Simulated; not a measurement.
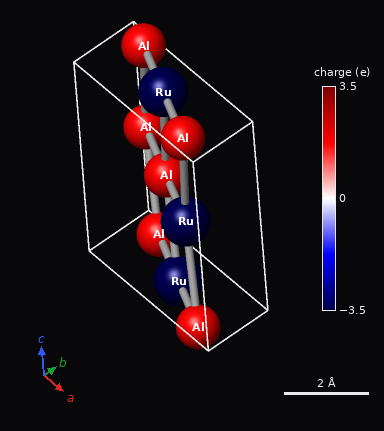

The image is a ball-and-stick drawing of a crystal, viewed slightly off an axis. The box is the cell (the run's own, in a reduced setting); atoms on or close to its faces, edges and corners are drawn wherever they repeat. The atoms of this Al2Ru cell are coloured by their Bader charge.

The numbers come from DFT r2SCAN, scalar-relativistic, plane waves, PAW, using 500 eV cutoff, k-points about 0.17 Å⁻¹ apart, Gaussian smearing of 0.01 eV, no spin polarisation.

> Which element is the most positive, and which the most negative?

Most positive: Al; most negative: Ru. Charges: about Al +1.7 e; Ru -3.4 e.

The model was built from a structure listed in the Materials Project. Earlier steps of the study may have refined or changed the cell and positions. It was run through an electronic-structure code as a DFT input.

Time and hardware: the r2SCAN single point behind this (6 atoms in its input) needed 4.3 min of wall time on one thread of Intel Xeon at 2.7 GHz, with a peak memory of 1.5 GiB. The host was shared with other jobs. The program was a development build.
